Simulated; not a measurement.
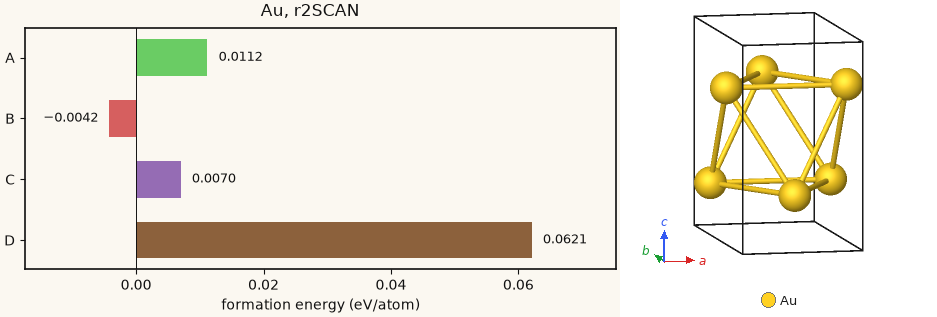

The figure shows the formation energies of the crystals made by putting other elements on the sites of Au for Au, space group Cmcm (No. 63). The labels are replaced by letters. In alphabetical order the cases are: Ag; Cu; Hg; Pt. The conventional cell is drawn beside the plot.

The given structure:
```
Au
1.0
     1.41990   -2.55070    0.00000
     1.41990    2.55070    0.00000
     0.00000    0.00000    4.85680
Au
2
Direct
  0.66410 0.33590 0.25000
  0.33590 0.66410 0.75000
```

Calculation: elements put in turn on all sites of one element of the given relaxed cell, each crystal relaxed again keeping its symmetry; energy over elements is per atom, over the elements' standard states; plane waves with PAW datasets, Γ-centred k mesh; energies extrapolated to zero smearing. Level: r2SCAN, no spin polarisation.

- wave cutoff: 500 eV

Which letter stands for which element in place of Au?

A: Cu (0.0112 eV/atom); B: Hg (−0.0042 eV/atom); C: Ag (0.0070 eV/atom); D: Pt (0.0621 eV/atom).

Run times: 5 timed runs behind this (r2SCAN cell relaxation; inputs of 2 atoms) took 2.7 to 6.5 min of wall time each (median 3.7 min), on one thread of Arm Neoverse V1 or Intel Xeon at 2.7 GHz. The hosts were shared, so the times are rough. The program was a development build.
